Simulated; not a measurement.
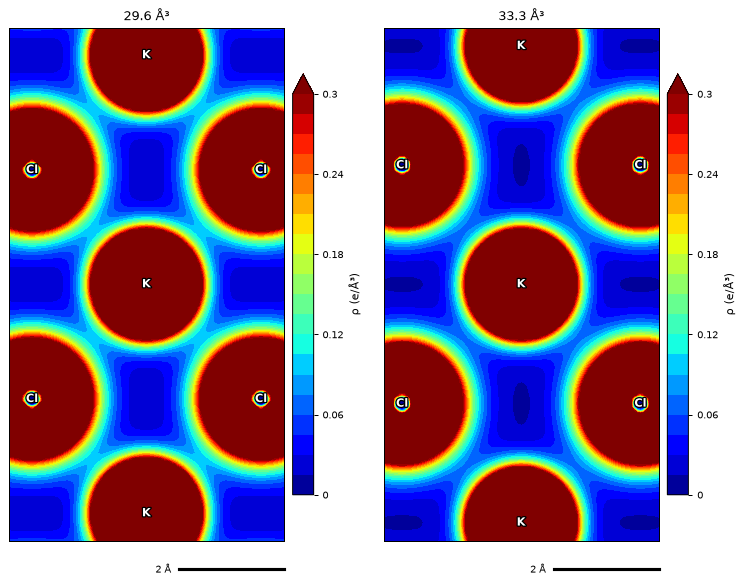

KCl. The valence charge density (pseudo) of cells scaled evenly to different volumes (given per atom above each panel), on the (101) plane of each (indices in the axes of the cell below), at one length scale and on one colour scale.

These are results of an electronic-structure code, DFT, PBE, PAW with the program's default frozen-core files, scalar-relativistic, not measurements.

The density is the valence pseudo-density of a PAW calculation; it isn't the true density close to the nuclei.

The largest cell:

```
CELL_PARAMETERS angstrom
0.00000 3.21800 3.21800
3.21800 0.00000 3.21800
3.21800 3.21800 0.00000
ATOMIC_POSITIONS crystal
K 0.00000 0.00000 0.00000
Cl 0.50000 0.50000 0.50000
```

| volume (Å³/atom) | K–Cl contact in the plane (Å) | ρ at its midpoint (e/Å³) | pressure (GPa) | gap on the mesh (eV) | 
| --- | --- | --- | --- | --- |
| 29.57 | 3.092 | 0.100 | 1.9 | 5.38 | 
| 31.44 | 3.156 | ? | ? | ? | 
| 33.32 | 3.218 | 0.079 | −0.4 | 4.96 | 

**What values belong in the row with question marks?**

Over the known rows ln ρ falls by 1.87 per Å of K–Cl distance (the line through the two), which gives 0.089 e/Å³ at 3.156 Å; the calculation gives 0.089 e/Å³. For the pressure, a straight line in volume between the neighbouring rows gives 0.8 GPa; the calculation gives 0.6. For the gap on the mesh, a straight line in volume between the neighbouring rows gives 5.17 eV; the calculation gives 5.16.

Timing: 3 timed runs behind this (inputs of 2 atoms) took 2.3 to 14 s of wall time each, on one thread of Intel Xeon Platinum 8488C (Sapphire Rapids). Launch command: `dft run input.yaml --threads 1 --pin off --max-ram 2048MiB --backend cpu --events-out ev --progress --plain --runs-dir out`. The hosts were shared, and the program was a development build.
